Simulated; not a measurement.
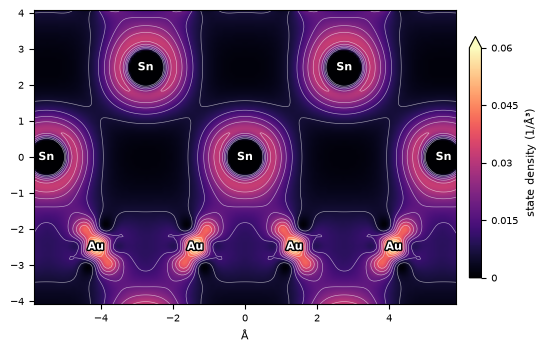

*SnAu. Density of the Kohn–Sham states from −11.1 to −7.4 eV about the Fermi level (the lower third of the occupied valence band), scaled to one electron a cell: a map on the (110) plane of the conventional cell.*

Space group P6_3/mmc; the calculation finds a residual pressure of about 6 GPa at this fixed cell. Spin-orbit coupling, left out here, splits and shifts the levels of such heavy elements, by tenths of an eV up to several eV.

These are results of an electronic-structure code, DFT PBE, scalar-relativistic, plane waves, PAW, not measurements.

In a PAW calculation such maps are meaningful between the atoms, not at the nuclei.

Question: Describe these states.

Answer: Projected on a minimal set of atomic orbitals (Löwdin), they are Sn 5s (55 %), Au 5d (20 %) and Au 6s (15 %). In space (atomic cells sized by Bader volumes) the density divides as Sn about 55 % and Au about 45 %.

Timing: of two timed runs behind this (inputs of 4 atoms), the shorter took 16 s of wall time and the longer 50 s, on one thread of Arm Neoverse N1. The hosts were shared with other jobs. The program was a development build.
